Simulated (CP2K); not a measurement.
# Ru (Ruthenium) (P6_3/mmc) in CP2K: reference runs

How does Ru (Ruthenium) come out in PBE? The cell is run as given and disturbed.

Everything below comes from runs of CP2K 2026.2. Logs are shortened: lines on timing, memory, paths and dates and some standing lists are left out, and cuts for length are marked.

### 1 The crystal as given

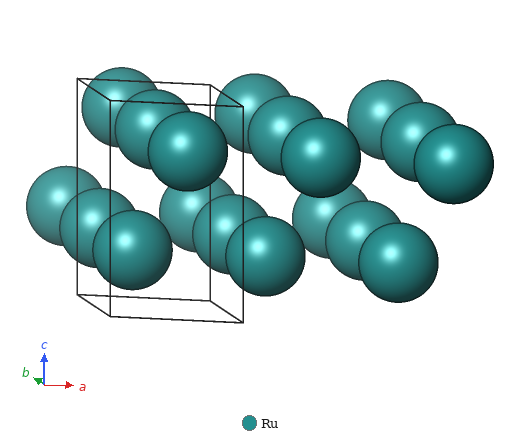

The structure, seen slightly off an axis (ruthenium teal).

### 2 Single point, PBE

ru_scf.inp reads:

```
&GLOBAL
  PROJECT ru_scf
  RUN_TYPE ENERGY_FORCE
  PRINT_LEVEL LOW
&END GLOBAL
&FORCE_EVAL
  METHOD QS
  STRESS_TENSOR ANALYTICAL
  &DFT
    BASIS_SET_FILE_NAME BASIS_MOLOPT_UZH
    POTENTIAL_FILE_NAME POTENTIAL_UZH
    &MGRID
      CUTOFF 450
      REL_CUTOFF 60
      NGRIDS 4
    &END MGRID
    &QS
      METHOD GPW
      EPS_DEFAULT 1.0E-10
    &END QS
    &KPOINTS
      SCHEME MONKHORST-PACK 11 11 6
      GAMMA_CENTERED T
      SYMMETRY T
      SYMMETRY_BACKEND SPGLIB
    &END KPOINTS
    &SCF
      SCF_GUESS ATOMIC
      EPS_SCF 1.0E-6
      MAX_SCF 100
      ADDED_MOS 16
      CHOLESKY OFF
      EPS_EIGVAL 1.0E-7
      &DIAGONALIZATION ON
        ALGORITHM STANDARD
      &END DIAGONALIZATION
      &MIXING ON
        METHOD BROYDEN_MIXING
        ALPHA 0.4
        BETA 1.5
        NBUFFER 8
      &END MIXING
      &SMEAR ON
        METHOD FERMI_DIRAC
        ELECTRONIC_TEMPERATURE 580.23
      &END SMEAR
    &END SCF
    &XC
      &XC_FUNCTIONAL PBE
      &END XC_FUNCTIONAL
    &END XC
    &PRINT
      &KPOINTS ON
      &END KPOINTS
      &MULLIKEN ON
      &END MULLIKEN
      &MO ON
        ENERGIES T
        OCCUPATION_NUMBERS T
        &EACH
          QS_SCF 0
        &END EACH
        ADD_LAST NUMERIC
      &END MO
      &LOWDIN ON
      &END LOWDIN
      &HIRSHFELD ON
        SHAPE_FUNCTION DENSITY
      &END HIRSHFELD
    &END PRINT
  &END DFT
  &SUBSYS
    &CELL
      A 2.7058000000 0.0000000000 0.0000000000
      B -1.3529000000 2.3432915376 0.0000000000
      C 0.0000000000 0.0000000000 4.2819000000
      PERIODIC XYZ
    &END CELL
    &COORD
      Ru  1.3529000001 0.7810971791 3.2114250000
      Ru  -0.0000000001 1.5621943585 1.0704750000
    &END COORD
    &KIND Ru
      BASIS_SET TZVP-MOLOPT-PBE-GTH-q16
      POTENTIAL GTH-PBE-q16
    &END KIND
    &PRINT
      &ATOMIC_COORDINATES ON
      &END ATOMIC_COORDINATES
      &CELL ON
      &END CELL
    &END PRINT
  &END SUBSYS
  &PRINT
    &FORCES ON
    &END FORCES
    &STRESS_TENSOR ON
    &END STRESS_TENSOR
  &END PRINT
&END FORCE_EVAL
```

Potentials or basis: POTENTIAL_UZH Ru GTH-PBE-q16; TZVP-MOLOPT-PBE-GTH basis.

On the command line:

```console
OMP_NUM_THREADS=1 cp2k.psmp -i ru_scf.inp -o ru_scf.out
```

ru_scf.out:

```text

 CP2K| version string:                                       CP2K version 2026.2
 CP2K| Input file name                                                ru_scf.inp

 GLOBAL| Force Environment number                                              1
 GLOBAL| Basis set file name                                    BASIS_MOLOPT_UZH
 GLOBAL| Potential file name                                       POTENTIAL_UZH
 GLOBAL| MM Potential file name                                     MM_POTENTIAL
 GLOBAL| Coordinate file name                                      __STD_INPUT__
 GLOBAL| Method name                                                        CP2K
 GLOBAL| Project name                                                     ru_scf
 GLOBAL| Run type                                                   ENERGY_FORCE
 GLOBAL| FFT library                                                       FFTW3
[... 8 lines left out ...]
 GLOBAL| CPU model name                                                  UNKNOWN

 CELL| Volume [angstrom^3]:                                            27.149294
 CELL| Vector a [angstrom]:       2.706     0.000     0.000   |a| =     2.705800
 CELL| Vector b [angstrom]:      -1.353     2.343     0.000   |b| =     2.705800
 CELL| Vector c [angstrom]:       0.000     0.000     4.282   |c| =     4.281900
 CELL| Angle (b,c), alpha [degree]:                                    90.000000
 CELL| Angle (a,c), beta  [degree]:                                    90.000000
 CELL| Angle (a,b), gamma [degree]:                                   120.000000
 CELL| Numerically orthorhombic:                                              NO
 CELL| Periodicity                                                           XYZ

 CELL_REF| Volume [angstrom^3]:                                        27.149294
 CELL_REF| Vector a [angstrom     2.706     0.000     0.000   |a| =     2.705800
 CELL_REF| Vector b [angstrom    -1.353     2.343     0.000   |b| =     2.705800
 CELL_REF| Vector c [angstrom     0.000     0.000     4.282   |c| =     4.281900
 CELL_REF| Angle (b,c), alpha [degree]:                                90.000000
 CELL_REF| Angle (a,c), beta  [degree]:                                90.000000
 CELL_REF| Angle (a,b), gamma [degree]:                               120.000000
 CELL_REF| Numerically orthorhombic:                                          NO
 CELL_REF| Periodicity                                                       XYZ

[... 8 lines left out ...]
 TOTAL NUMBERS AND MAXIMUM NUMBERS

  Total number of            - Atomic kinds:                                   1
                             - Atoms:                                          2
                             - Shell sets:                                     2
                             - Shells:                                        22
                             - Primitive Cartesian functions:                 14
                             - Cartesian basis functions:                     82
                             - Spherical basis functions:                     70

  Maximum angular momentum of- Orbital basis functions:                        3
                             - Local part of the GTH pseudopotential:          2
                             - Non-local part of the GTH pseudopotential:      4
[... 115 lines left out ...]
  Core density on regular grids:               31.9999999987       -0.0000000013
  Total charge density on r-space grids:       -0.0000000012
  Total charge density g-space grids:          -0.0000000012

  Overlap energy of the core charge distribution:               0.00000000000002
  Self energy of the core charge distribution:               -343.04298957325472
  Core Hamiltonian energy:                                     80.43749620158518
  Hartree energy:                                              94.37759233449513
  Exchange-correlation energy:                                -20.17623719396448
  Electronic entropic energy:                                  -0.00061044694387
  Fermi energy:                                                 0.68660737842066

  Total energy:                                              -188.40474867799654
  Total energy (extrapolated to T->0):                       -188.40444345452460

 MO| EIGENVALUES AND OCCUPATION NUMBERS FOR K POINT 1
 MO|
 MO|  Index      Eigenvalue [a.u.]        Eigenvalue [eV]             Occupation
 MO|      1              -1.989215             -54.129305               2.000000
 MO|      2              -1.987998             -54.096176               2.000000
 MO|      3              -0.911645             -24.807113               2.000000
 MO|      4              -0.907545             -24.695548               2.000000
 MO|      5              -0.889716             -24.210409               2.000000
 MO|      6              -0.884631             -24.072028               2.000000
[... 518 lines left out ...]
 MO|     31               1.831820              49.846360               0.000000
 MO|     32               1.863252              50.701655               0.000000
 MO| Sum:                                                              29.956338
 MO| E(Fermi):            0.686607 a.u.         18.683537 eV

 [... the levels of further k-points ...]

 !-----------------------------------------------------------------------------!
                     Mulliken Population Analysis

 #  Atom  Element  Kind  Atomic population                           Net charge
       1     Ru       1         16.000000                             -0.000000
       2     Ru       1         16.000000                              0.000000
 # Total charge                             32.000000                  0.000000

 !-----------------------------------------------------------------------------!

 !-----------------------------------------------------------------------------!
                           Hirshfeld Charges

  #Atom  Element  Kind  Ref Charge     Population                    Net charge
      1       Ru     1      16.000         16.000                        -0.000
      2       Ru     1      16.000         16.000                        -0.000

  Total Charge                                                           -0.000
 !-----------------------------------------------------------------------------!

 LOWDIN POPULATION ANALYSIS

 #  Atom  Element  Kind  Atomic population                           Net charge
       1     Ru       1         16.000000                              0.000000
       2     Ru       1         16.000000                             -0.000000
 # Total charge                             32.000000                  0.000000

 ENERGY| Total FORCE_EVAL ( QS ) energy [hartree]           -188.404738037589709

 FORCES| Atomic forces [hartree/bohr]
 FORCES|   Atom     x               y               z               |f|
 FORCES|      1  1.89391684E-08 -8.41350717E-09 -1.09966158E-10   2.07241717E-08
 FORCES|      2 -1.89393108E-08  8.41340481E-09  1.09921175E-10   2.07242601E-08
 FORCES| Sum    -1.42444103E-13 -1.02359772E-13 -4.49834580E-14
 FORCES| Total atomic force                                       1.81083839E-13

 STRESS| Analytical stress tensor [bar]
 STRESS|                        x                   y                   z
 STRESS|      x        7.41363736851E+04   3.17925323944E-01  -1.05974351319E-07
 STRESS|      y        3.17925323944E-01   7.41367832451E+04  -1.36892169648E-07
 STRESS|      z       -1.05974351319E-07  -1.36892169648E-07   7.39425036502E+04
 STRESS| 1/3 Trace                                             7.40718868601E+04
 STRESS| Determinant                                           4.06405174418E+14

 STRESS| Eigenvectors and eigenvalues of the analytical stress tensor [bar]
 STRESS|                        1                   2                   3
 STRESS| Eigenvalues   7.39425036502E+04   7.41362002967E+04   7.41369566335E+04
 STRESS|      x           0.000000000545      0.877925032925      0.478798116708
 STRESS|      y           0.000000000704     -0.478798116708      0.877925032925
 STRESS|      z           1.000000000000     -0.000000000142     -0.000000000879
```

It took 2 min on 1 thread of Arm Neoverse V1, shared host; peak memory 0.38 GiB.

Results:

```
Free energy            : -5126.7536 eV
Pressure               : 7.4 GPa
Band gap on the k mesh : none (metal or under the smearing width)
```

Caveat: the basis of atomic orbitals isn't converged, which shifts pressures, moduli and gaps.

### 3 Single point, PBE (atoms moved at random, drawn with an rms of 0.05 Å)

ru_scf.inp: that of step 2 with these lines changed.

```diff
@@ -14,3 +14,3 @@
       REL_CUTOFF 60
-      NGRIDS 4
+      NGRIDS 5
     &END MGRID
@@ -44,3 +44,3 @@
         METHOD FERMI_DIRAC
-        ELECTRONIC_TEMPERATURE 580.23
+        ELECTRONIC_TEMPERATURE [K] 580.226
       &END SMEAR
@@ -73,5 +73,4 @@
     &CELL
-      A 2.7058000000 0.0000000000 0.0000000000
-      B -1.3529000000 2.3432915376 0.0000000000
-      C 0.0000000000 0.0000000000 4.2819000000
+      ABC 2.7058000000 2.7058000000 4.2819000000
+      ALPHA_BETA_GAMMA 90.0000000000 90.0000000000 119.9999999996
       PERIODIC XYZ
@@ -79,4 +78,5 @@
     &COORD
-      Ru  1.3529000001 0.7810971791 3.2114250000
-      Ru  -0.0000000001 1.5621943585 1.0704750000
+      SCALED
+      Ru  0.6723620000 0.3438460000 0.7451840000
+      Ru  0.3215740000 0.6804310000 0.2436670000
     &END COORD
```

Potentials or basis: POTENTIAL_UZH Ru GTH-PBE-q16; TZVP-MOLOPT-PBE-GTH basis.

On the command line:

```console
OMP_NUM_THREADS=1 cp2k.psmp -i ru_scf.inp -o ru_scf.out
```

ru_scf.out:

```text

 CP2K| version string:                                       CP2K version 2026.2
 CP2K| Input file name                                                ru_scf.inp

 GLOBAL| Force Environment number                                              1
 GLOBAL| Basis set file name                                    BASIS_MOLOPT_UZH
 GLOBAL| Potential file name                                       POTENTIAL_UZH
 GLOBAL| MM Potential file name                                     MM_POTENTIAL
 GLOBAL| Coordinate file name                                      __STD_INPUT__
 GLOBAL| Method name                                                        CP2K
 GLOBAL| Project name                                                     ru_scf
 GLOBAL| Run type                                                   ENERGY_FORCE
 GLOBAL| FFT library                                                       FFTW3
[... 8 lines left out ...]
 GLOBAL| CPU model name                                                  UNKNOWN

 CELL| Volume [angstrom^3]:                                            27.149294
 CELL| Vector a [angstrom]:       2.706     0.000     0.000   |a| =     2.705800
 CELL| Vector b [angstrom]:      -1.353     2.343     0.000   |b| =     2.705800
 CELL| Vector c [angstrom]:       0.000     0.000     4.282   |c| =     4.281900
 CELL| Angle (b,c), alpha [degree]:                                    90.000000
 CELL| Angle (a,c), beta  [degree]:                                    90.000000
 CELL| Angle (a,b), gamma [degree]:                                   120.000000
 CELL| Numerically orthorhombic:                                              NO
 CELL| Periodicity                                                           XYZ

 CELL_REF| Volume [angstrom^3]:                                        27.149294
[... 701 lines left out ...]

 !-----------------------------------------------------------------------------!

 !-----------------------------------------------------------------------------!
                           Hirshfeld Charges

  #Atom  Element  Kind  Ref Charge     Population                    Net charge
      1       Ru     1      16.000         16.000                         0.000
      2       Ru     1      16.000         16.000                        -0.000

  Total Charge                                                           -0.000
 !-----------------------------------------------------------------------------!

 LOWDIN POPULATION ANALYSIS

 #  Atom  Element  Kind  Atomic population                           Net charge
       1     Ru       1         16.000000                             -0.000000
       2     Ru       1         16.000000                              0.000000
 # Total charge                             32.000000                 -0.000000

 ENERGY| Total FORCE_EVAL ( QS ) energy [hartree]           -188.404387361135349

 FORCES| Atomic forces [hartree/bohr]
 FORCES|   Atom     x               y               z               |f|
 FORCES|      1 -6.71896555E-03  9.75578951E-04 -1.69362787E-03   6.99747295E-03
 FORCES|      2  6.71867311E-03 -9.81349496E-04  1.70283603E-03   7.00023326E-03
 FORCES| Sum    -2.92444968E-07 -5.77054462E-06  9.20816365E-06
 FORCES| Total atomic force                                       1.08708319E-05

 STRESS| Analytical stress tensor [bar]
 STRESS|                        x                   y                   z
 STRESS|      x        7.21751557816E+04   1.09594512660E+04   5.18796072545E+02
 STRESS|      y        1.09594512660E+04   7.62625418439E+04  -7.64325420207E+01
 STRESS|      z        5.18796072545E+02  -7.64325420207E+01   7.78699008918E+04
 STRESS| 1/3 Trace                                             7.54358661724E+04
 STRESS| Determinant                                           4.19241508652E+14

 STRESS| Eigenvectors and eigenvalues of the analytical stress tensor [bar]
 STRESS|                        1                   2                   3
 STRESS| Eigenvalues   6.30569283687E+04   7.78735271827E+04   8.53771429660E+04
 STRESS|      x           0.769078145629      0.000016981441      0.639154758745
 STRESS|      y          -0.638439479414     -0.047276018546      0.768218724841
 STRESS|      z          -0.030229737689      0.998881863777      0.036348111054
```

Run time: 3 min. Hardware: 1 thread of Arm Neoverse V1, shared host; peak memory 0.49 GiB.

Results:

* Free energy: -5126.7441 eV
* Pressure: 7.5 GPa
* Largest force: 0.360 eV/Å
* Band gap on the k mesh: none (metal or under the smearing width)

Forces in eV/Å, atoms in the order of the input:
```
Ru  -0.346  0.050 -0.087
Ru   0.345 -0.050  0.088
```

Levels at points of the mesh, in eV from the Fermi level:
| k point | band 14 | band 15 | band 16 | band 17 | band 18 | band 19 |
| --- | --- | --- | --- | --- | --- | --- |
| (0.00, 0.00, 0.00) | -1.90 | -1.80 | -1.50 | -1.17 | 1.09 | 1.34 |
| (0.00, 0.00, 0.50) | -2.69 | -2.68 | -2.65 | 0.54 | 0.57 | 0.67 |

Caveat: the basis of atomic orbitals isn't converged, which shifts pressures, moduli and gaps.
